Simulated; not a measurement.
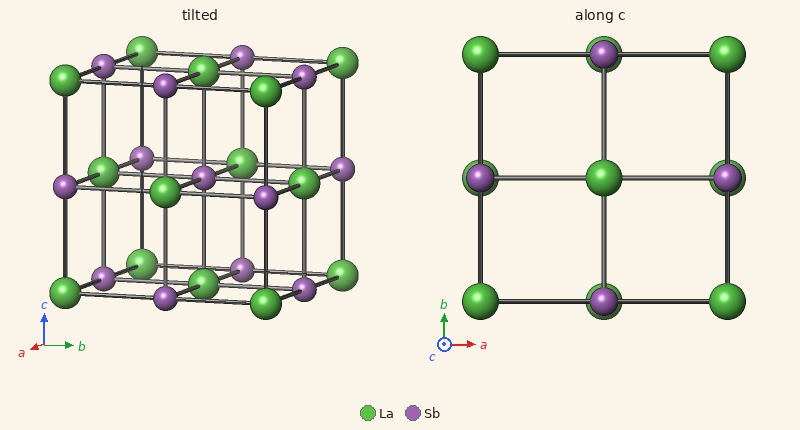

The figure gives a ball-and-stick picture of the atoms, viewed slightly off an axis and along the c axis. The frame is the conventional unit cell; atoms at its boundary are shown with their periodic copies.

In words:

The material is LaSb. Its lattice is face-centred cubic, its space group Fm-3m (No. 225). Prototype: rock salt (NaCl type). Cell content 4 La, 4 Sb; Z = 4. About every La there are six Sb in an octahedral arrangement. Each Sb atom is coordinated by six La in an octahedral arrangement. The bonds build a three-dimensional framework.

The structure was taken from a structure as deposited in the Crystallography Open Database. Earlier steps of the study may have refined or changed the cell and positions. The program was used for an electronic-structure calculation on it.

The r2SCAN single point behind this (2 atoms in its input) took 2.9 s of wall time on 2 threads (processor not recorded). The program was a development build.
